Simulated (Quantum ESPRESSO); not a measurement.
**Single-point calculation, with input and output: Zn (part 1 of 2)**

- system: Zn (Fm-3m, 1 atom in the cell)
- method: Kohn-Sham DFT of a periodic cell, LDA, GBRV 1.5 LDA, no spin polarisation (Quantum ESPRESSO 7.5)

The structure derives from a Materials Project entry. The volume is scaled by 1.04.

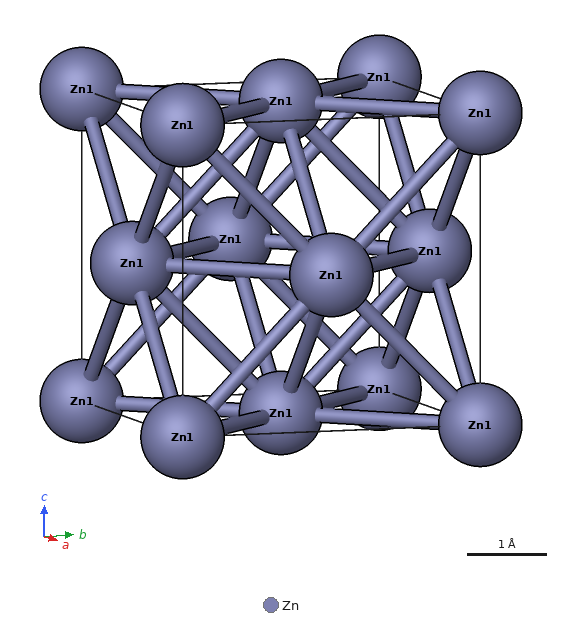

**Figure 1.** The structure (ball-and-stick view of the cell 4 times as large as that of the calculation, set on its symmetry axes, seen slightly off an axis; atoms are numbered from 1 in the order of the input). An atom can appear more than once, as a periodic image. Near neighbours in the periodic cell (some may lie outside the picture): Zn has 12 Zn at 2.82 Å.

**Key numbers**

| quantity | value |
| --- | --- |
| outcome | converged |
| space group (tolerance 0.01 Å) | Fm-3m (225) |
| electrons treated | 20 |
| free energy | −6275.4029 eV |
| Fermi energy | 12.382 eV |
| gap on the k-point mesh | none (metallic) |
| pressure | −10.26 GPa |
| largest force (length of the vector) | under 0.001 eV/Å |
| hardware | 2 threads of Arm Neoverse V2, 24 GiB of memory available, shared host |
| wall time | 6.1 s (CPU time 12 s) |
| peak memory | 0.18 GiB |

The cell is under a tension of 10.3 GPa at this level, so it is not at its equilibrium volume.

**Input file**
```
&CONTROL
  calculation = 'scf'
  prefix = 'pwscf'
  outdir = './tmp'
  pseudo_dir = './pseudo'
  tprnfor = .true.
  tstress = .true.
  disk_io = 'nowf'
/
&SYSTEM
  ibrav = 0
  nat = 1
  ntyp = 1
  ecutwfc = 56
  ecutrho = 448
  nbnd = 16
  occupations = 'smearing'
  smearing = 'fd'
  degauss = 0.00367493
/
&ELECTRONS
  conv_thr = 2d-10
  electron_maxstep = 120
  mixing_beta = 0.5
/
ATOMIC_SPECIES
Zn    65.3800 zn_lda_v1.uspp.F.UPF
CELL_PARAMETERS angstrom
   0.0000000000    1.9906312808    1.9906312808
   1.9906312808    0.0000000000    1.9906312808
   1.9906312808    1.9906312808    0.0000000000
ATOMIC_POSITIONS crystal
Zn     0.0000000000    0.0000000000    0.0000000000
K_POINTS automatic
12 12 12 0 0 0
```

Command:
```bash
OMP_NUM_THREADS=1 mpirun -n 2 pw.x -nk 2 -in pw.in > pw.out
```

**What the program printed**
```
This program is part of the open-source Quantum ESPRESSO suite
     for quantum simulation of materials; please cite
         "P. Giannozzi et al., J. Phys.:Condens. Matter 21 395502 (2009);
         "P. Giannozzi et al., J. Phys.:Condens. Matter 29 465901 (2017);
         "P. Giannozzi et al., J. Chem. Phys. 152 154105 (2020);
          URL
     in publications or presentations arising from this work. More details at

     Message from routine setup:
     using ibrav=0 with symmetry is DISCOURAGED, use correct ibrav instead

     K-points division:     npool     =       2
     Subspace diagonalization in iterative solution of the eigenvalue problem:
     a serial algorithm will be used

     G-vector sticks info
     --------------------
     sticks:   dense  smooth     PW     G-vecs:    dense   smooth      PW
     Sum         859     433    151                16889     5985    1139

     Using Slab Decomposition

     bravais-lattice index     =            0
     lattice parameter (alat)  =       5.3199  a.u.
     unit-cell volume          =     106.4631 (a.u.)^3
     number of atoms/cell      =            1
     number of atomic types    =            1
     number of electrons       =        20.00
     number of Kohn-Sham states=           16
     kinetic-energy cutoff     =      56.0000  Ry
     charge density cutoff     =     448.0000  Ry
     scf convergence threshold =      2.0E-10
     mixing beta               =       0.5000
     number of iterations used =            8  plain     mixing
     Exchange-correlation= SLA  PZ   NOGX NOGC
                           (   1   1   0   0   0   0   0)

     celldm(1)=   5.319915  celldm(2)=   0.000000  celldm(3)=   0.000000
     celldm(4)=   0.000000  celldm(5)=   0.000000  celldm(6)=   0.000000

     crystal axes: (cart. coord. in units of alat)
               a(1) = (   0.000000   0.707107   0.707107 )
               a(2) = (   0.707107   0.000000   0.707107 )
               a(3) = (   0.707107   0.707107   0.000000 )

     reciprocal axes: (cart. coord. in units 2 pi/alat)
               b(1) = ( -0.707107  0.707107  0.707107 )
               b(2) = (  0.707107 -0.707107  0.707107 )
               b(3) = (  0.707107  0.707107 -0.707107 )

     PseudoPot. # 1 for Zn read from file:
     zn_lda_v1.uspp.F.UPF
     Pseudo is Ultrasoft, Zval = 20.0
     Generated by new atomic code, or converted to UPF format
     Using radial grid of  943 points,  6 beta functions with:
                l(1) =   0
                l(2) =   0
                l(3) =   1
                l(4) =   1
                l(5) =   2
                l(6) =   2
     Q(r) pseudized with  8 coefficients,  rinner =    1.100   1.100   1.100
                                                       1.100   1.100

     atomic species   valence    mass     pseudopotential
     Zn               20.00    65.38000     Zn( 1.00)

     48 Sym. Ops., with inversion, found

   Cartesian axes

     site n.     atom                  positions (alat units)
         1        Zn     tau(   1) = (   0.0000000   0.0000000   0.0000000  )

     number of k points=    72  Fermi-Dirac smearing, width (Ry)=  0.0037
                       cart. coord. in units 2pi/alat
        k(    1) = (   0.0000000   0.0000000   0.0000000), wk =   0.0011574
        k(    2) = (   0.0589256   0.0589256  -0.0589256), wk =   0.0092593
        k(    3) = (   0.1178511   0.1178511  -0.1178511), wk =   0.0092593
        k(    4) = (   0.1767767   0.1767767  -0.1767767), wk =   0.0092593
        k(    5) = (   0.2357023   0.2357023  -0.2357023), wk =   0.0092593
        k(    6) = (   0.2946278   0.2946278  -0.2946278), wk =   0.0092593
        k(    7) = (  -0.3535534  -0.3535534   0.3535534), wk =   0.0046296
        k(    8) = (   0.1178511   0.0000000  -0.0000000), wk =   0.0069444
        k(    9) = (   0.1767767   0.0589256  -0.0589256), wk =   0.0277778
        k(   10) = (   0.2357023   0.1178511  -0.1178511), wk =   0.0277778
        k(   11) = (   0.2946278   0.1767767  -0.1767767), wk =   0.0277778
        k(   12) = (   0.3535534   0.2357023  -0.2357023), wk =   0.0277778
        k(   13) = (  -0.2946278  -0.4124790   0.4124790), wk =   0.0277778
        k(   14) = (  -0.2357023  -0.3535534   0.3535534), wk =   0.0277778
        k(   15) = (  -0.1767767  -0.2946278   0.2946278), wk =   0.0277778
        k(   16) = (  -0.1178511  -0.2357023   0.2357023), wk =   0.0277778
        k(   17) = (  -0.0589256  -0.1767767   0.1767767), wk =   0.0277778
        k(   18) = (  -0.0000000  -0.1178511   0.1178511), wk =   0.0138889
        k(   19) = (   0.2357023   0.0000000  -0.0000000), wk =   0.0069444
        k(   20) = (   0.2946278   0.0589256  -0.0589256), wk =   0.0277778
        k(   21) = (   0.3535534   0.1178511  -0.1178511), wk =   0.0277778
        k(   22) = (   0.4124790   0.1767767  -0.1767767), wk =   0.0277778
        k(   23) = (  -0.2357023  -0.4714045   0.4714045), wk =   0.0277778
        k(   24) = (  -0.1767767  -0.4124790   0.4124790), wk =   0.0277778
        k(   25) = (  -0.1178511  -0.3535534   0.3535534), wk =   0.0277778
        k(   26) = (  -0.0589256  -0.2946278   0.2946278), wk =   0.0277778
        k(   27) = (   0.0000000  -0.2357023   0.2357023), wk =   0.0138889
        k(   28) = (   0.3535534   0.0000000   0.0000000), wk =   0.0069444
        k(   29) = (   0.4124790   0.0589256  -0.0589256), wk =   0.0277778
        k(   30) = (   0.4714045   0.1178511  -0.1178511), wk =   0.0277778
        k(   31) = (  -0.1767767  -0.5303301   0.5303301), wk =   0.0277778
        k(   32) = (  -0.1178511  -0.4714045   0.4714045), wk =   0.0277778
        k(   33) = (  -0.0589256  -0.4124790   0.4124790), wk =   0.0277778
        k(   34) = (   0.0000000  -0.3535534   0.3535534), wk =   0.0138889
        k(   35) = (   0.4714045   0.0000000  -0.0000000), wk =   0.0069444
        k(   36) = (   0.5303301   0.0589256  -0.0589256), wk =   0.0277778
        k(   37) = (  -0.1178511  -0.5892557   0.5892557), wk =   0.0277778
        k(   38) = (  -0.0589256  -0.5303301   0.5303301), wk =   0.0277778
        k(   39) = (  -0.0000000  -0.4714045   0.4714045), wk =   0.0138889
        k(   40) = (   0.5892557   0.0000000  -0.0000000), wk =   0.0069444
        k(   41) = (  -0.0589256  -0.6481812   0.6481812), wk =   0.0277778
        k(   42) = (   0.0000000  -0.5892557   0.5892557), wk =   0.0138889
        k(   43) = (  -0.7071068   0.0000000   0.0000000), wk =   0.0034722
        k(   44) = (   0.2357023   0.1178511   0.0000000), wk =   0.0277778
        k(   45) = (   0.2946278   0.1767767  -0.0589256), wk =   0.0555556
        k(   46) = (   0.3535534   0.2357023  -0.1178511), wk =   0.0555556
        k(   47) = (  -0.2946278  -0.4124790   0.5303301), wk =   0.0555556
        k(   48) = (  -0.2357023  -0.3535534   0.4714045), wk =   0.0277778
        k(   49) = (   0.3535534   0.1178511   0.0000000), wk =   0.0277778
        k(   50) = (   0.4124790   0.1767767  -0.0589256), wk =   0.0555556
        k(   51) = (  -0.2357023  -0.4714045   0.5892557), wk =   0.0555556
        k(   52) = (  -0.1767767  -0.4124790   0.5303301), wk =   0.0555556
        k(   53) = (  -0.1178511  -0.3535534   0.4714045), wk =   0.0555556
        k(   54) = (  -0.0589256  -0.2946278   0.4124790), wk =   0.0555556
        k(   55) = (   0.0000000  -0.2357023   0.3535534), wk =   0.0277778
        k(   56) = (   0.4714045   0.1178511  -0.0000000), wk =   0.0277778
        k(   57) = (  -0.1767767  -0.5303301   0.6481812), wk =   0.0555556
        k(   58) = (  -0.1178511  -0.4714045   0.5892557), wk =   0.0555556
        k(   59) = (  -0.0589256  -0.4124790   0.5303301), wk =   0.0555556
        k(   60) = (  -0.0000000  -0.3535534   0.4714045), wk =   0.0277778
        k(   61) = (  -0.1178511  -0.5892557   0.7071068), wk =   0.0277778
        k(   62) = (  -0.0589256  -0.5303301   0.6481812), wk =   0.0555556
        k(   63) = (  -0.0000000  -0.4714045   0.5892557), wk =   0.0277778
        k(   64) = (  -0.7071068   0.1178511  -0.0000000), wk =   0.0138889
        k(   65) = (  -0.2357023  -0.4714045   0.7071068), wk =   0.0277778
        k(   66) = (  -0.1767767  -0.4124790   0.6481812), wk =   0.0555556
        k(   67) = (  -0.1178511  -0.3535534   0.5892557), wk =   0.0277778
        k(   68) = (  -0.1178511  -0.4714045   0.7071068), wk =   0.0277778
        k(   69) = (  -0.0589256  -0.4124790   0.6481812), wk =   0.0555556
        k(   70) = (   0.0000000  -0.3535534   0.5892557), wk =   0.0277778
        k(   71) = (  -0.7071068   0.2357023   0.0000000), wk =   0.0138889
        k(   72) = (  -0.7071068   0.3535534   0.0000000), wk =   0.0069444

     Dense  grid:    16889 G-vectors     FFT dimensions: (  36,  36,  36)

     Smooth grid:     5985 G-vectors     FFT dimensions: (  25,  25,  25)

     Initial potential from superposition of free atoms

     starting charge      19.9999, renormalised to      20.0000
     Starting wfcs are   13 randomized atomic wfcs +    3 random wfcs

     Self-consistent Calculation

     iteration #  1     ecut=    56.00 Ry     beta= 0.50
     Davidson diagonalization with overlap
     ethr =  1.00E-02,  avg # of iterations =  4.4

     Threshold (ethr) on eigenvalues was too large:
     Diagonalizing with lowered threshold

     Davidson diagonalization with overlap
     ethr =  1.56E-04,  avg # of iterations =  1.6

     total energy              =    -461.22254768 Ry
     estimated scf accuracy    <       0.03083782 Ry

     iteration #  2     ecut=    56.00 Ry     beta= 0.50
     Davidson diagonalization with overlap
     ethr =  1.54E-04,  avg # of iterations =  2.1

     total energy              =    -461.23088181 Ry
     estimated scf accuracy    <       0.01626136 Ry

     iteration #  3     ecut=    56.00 Ry     beta= 0.50
     Davidson diagonalization with overlap
     ethr =  8.13E-05,  avg # of iterations =  2.1

     total energy              =    -461.23358494 Ry
     estimated scf accuracy    <       0.00045023 Ry

     iteration #  4     ecut=    56.00 Ry     beta= 0.50
     Davidson diagonalization with overlap
     ethr =  2.25E-06,  avg # of iterations =  2.4

     total energy              =    -461.23360225 Ry
     estimated scf accuracy    <       0.00001628 Ry

     iteration #  5     ecut=    56.00 Ry     beta= 0.50
     Davidson diagonalization with overlap
     ethr =  8.14E-08,  avg # of iterations =  2.0

     total energy              =    -461.23360780 Ry
     estimated scf accuracy    <       0.00000693 Ry

     iteration #  6     ecut=    56.00 Ry     beta= 0.50
     Davidson diagonalization with overlap
     ethr =  3.46E-08,  avg # of iterations =  2.0

     total energy              =    -461.23360883 Ry
     estimated scf accuracy    <       0.00000006 Ry

     iteration #  7     ecut=    56.00 Ry     beta= 0.50
     Davidson diagonalization with overlap
     ethr =  3.10E-10,  avg # of iterations =  2.0

     total energy              =    -461.23360885 Ry
     estimated scf accuracy    <          2.1E-10 Ry

     iteration #  8     ecut=    56.00 Ry     beta= 0.50
     Davidson diagonalization with overlap
     ethr =  1.03E-12,  avg # of iterations =  2.1

     total energy              =    -461.23360885 Ry
     estimated scf accuracy    <          6.0E-10 Ry

     iteration #  9     ecut=    56.00 Ry     beta= 0.50
     Davidson diagonalization with overlap
     ethr =  1.03E-12,  avg # of iterations =  2.0

     End of self-consistent calculation

          k = 0.0000 0.0000 0.0000 (   749 PWs)   bands (ev):

  -113.1245 -67.7322 -67.7322 -67.7322   2.3901   4.9070   4.9070   4.9070
     5.2620   5.2620  30.0003  30.0003  30.0003  30.9180  32.8153  32.8153

          k = 0.0589 0.0589-0.0589 (   737 PWs)   bands (ev):

  -113.1244 -67.7334 -67.7324 -67.7324   2.5935   4.8924   4.9287   4.9287
     5.2563   5.2563  27.1351  29.4431  29.4431  30.6116  33.6991  33.6991

          k = 0.1179 0.1179-0.1179 (   761 PWs)   bands (ev):

  -113.1241 -67.7369 -67.7330 -67.7330   3.1762   4.8828   4.9720   4.9720
     5.2580   5.2580  23.2282  28.5682  28.5682  30.4210  35.2415  35.2415

          k = 0.1768 0.1768-0.1768 (   757 PWs)   bands (ev):

  -113.1237 -67.7415 -67.7338 -67.7338   3.9289   4.9817   4.9817   5.1042
     5.3126   5.3126  19.5271  27.8589  27.8589  30.1651  33.5981  33.5982

          k = 0.2357 0.2357-0.2357 (   757 PWs)   bands (ev):

  -113.1233 -67.7461 -67.7345 -67.7345   4.2305   4.9509   4.9509   5.4112
     5.4112   6.1946  16.1358  27.3858  27.3858  29.8826  32.1432  32.1432

          k = 0.2946 0.2946-0.2946 (   763 PWs)   bands (ev):

  -113.1230 -67.7495 -67.7351 -67.7351   4.2453   4.9171   4.9171   5.4969
     5.4969   7.9865  13.1104  27.1329  27.1329  29.6532  31.2144  31.2144

          k =-0.3536-0.3536 0.3536 (   754 PWs)   bands (ev):

  -113.1228 -67.7507 -67.7353 -67.7353   4.2365   4.9036   4.9036   5.5300
     5.5300   9.7461  10.9503  27.0570  27.0570  29.5642  30.8926  30.8926

          k = 0.1179 0.0000-0.0000 (   745 PWs)   bands (ev):

  -113.1244 -67.7334 -67.7327 -67.7327   2.6613   4.8690   4.9460   4.9460
     5.2284   5.2789  28.0844  28.0844  29.2239  29.2718  34.8587  35.0126

          k = 0.1768 0.0589-0.0589 (   755 PWs)   bands (ev):

  -113.1241 -67.7360 -67.7334 -67.7331   3.1193   4.8313   4.9935   4.9945
     5.2095   5.2974  24.6481  26.9475  28.4747  30.4330  32.5083  34.8269

          k = 0.2357 0.1179-0.1179 (   757 PWs)   bands (ev):

  -113.1237 -67.7401 -67.7342 -67.7338   3.8470   4.8581   5.0080   5.0210
     5.3215   5.3468  20.8844  26.1381  27.8484  30.0326  32.5432  34.7934

          k = 0.2946 0.1768-0.1768 (   760 PWs)   bands (ev):

  -113.1233 -67.7446 -67.7350 -67.7346   4.2789   4.9480   5.0032   5.1367
     5.4329   5.9904  17.3920  25.6948  27.2392  28.5589  33.4245  34.5710

          k = 0.3536 0.2357-0.2357 (   757 PWs)   bands (ev):

  -113.1230 -67.7483 -67.7355 -67.7355   4.3121   4.9033   4.9679   5.3263
     5.5086   7.5631  14.2395  25.6413  26.2781  28.0216  33.2197  33.5301

          k =-0.2946-0.4125 0.4125 (   755 PWs)   bands (ev):
```
